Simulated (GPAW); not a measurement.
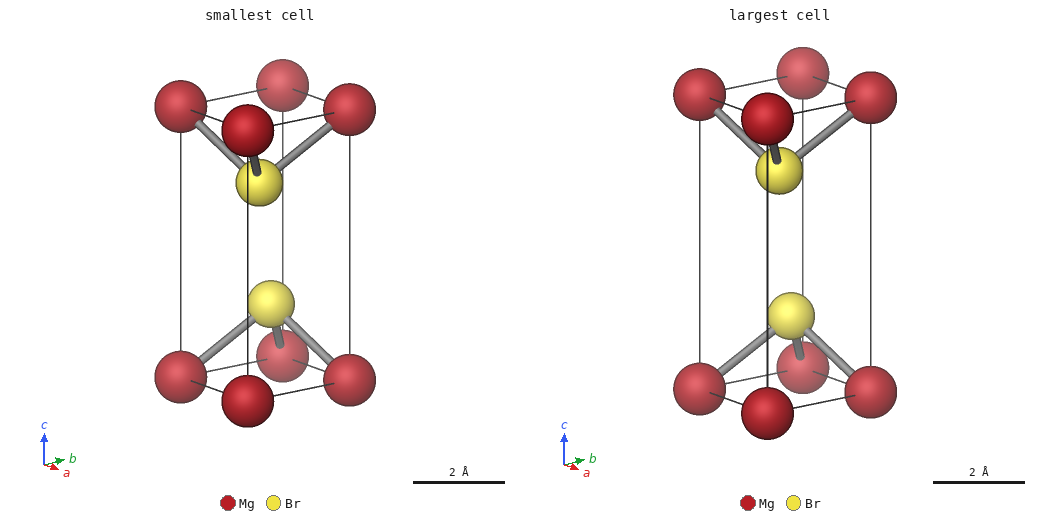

MgBr2, cadmium iodide (CdI₂, 1T) type, space group P-3m1 (No. 164), relaxed (cell and atoms, zero pressure) with five choices of dispersion term on top of PBEsol; the smallest and the largest of the relaxed conventional cells are drawn to one scale (sticks follow a distance rule). The start was a structure as deposited in the Crystallography Open Database.

Alike in all runs: GPAW 26.7.0; functional PBEsol; potentials PAW data sets generated in the run's folder for this functional; cutoff 800 eV; k mesh 6 × 6 × 3 on the run's cell of 3 atoms; occupations fermi-dirac, width 0.05 eV; no spin polarisation; no spin-orbit coupling.

```tsv
level	volume (Å³/atom)	a (Å)	c (Å)	gap (eV)
D3(BJ)-ATM	25.07	3.770	6.111	4.29
D4	25.59	3.785	6.187	4.30
D3	25.56	3.783	6.185	4.30
D3(BJ)	24.86	3.767	6.069	4.28
none	?	?	?	?
```

Question: What does none give?

Answer: Volume 27.81 Å³/atom; a 3.819 Å; c 6.605 Å; gap 4.43 eV. That is the largest volume of all.

Question: Order the levels by the relaxed volume, smallest first.

Answer: D3(BJ) (24.86 Å³/atom), D3(BJ)-ATM (25.07 Å³/atom), D3 (25.56 Å³/atom), D4 (25.59 Å³/atom), none (27.81 Å³/atom). Rows within a few tenths of a per cent can't be told apart.

Gaps are the least found on the k-mesh, which misses some points of high symmetry; where the band edges lie there, the true gap is smaller, at times by an eV.

Caveat: later steps reuse the first step's grids; GGAs such as PBE, without a dispersion term, bind van der Waals layers too weakly, while LDA tends to overbind them; semilocal functionals give gaps below the measured ones.

Timing: 5 timed runs behind this (inputs of 3 atoms) took 2.9 to 10 min of wall time each (median 5 min), on one thread of Intel Xeon at 2.5 GHz (Skylake/Cascade Lake). Of these: PBEsol+D3 cell relaxation, 2.9 min; PBEsol+D4 cell relaxation, 5 min; PBEsol+D3(BJ) cell relaxation, 7.6 min; PBEsol cell relaxation, 10 min. This isn't a like-for-like benchmark. The hosts were shared, so the times are rough.
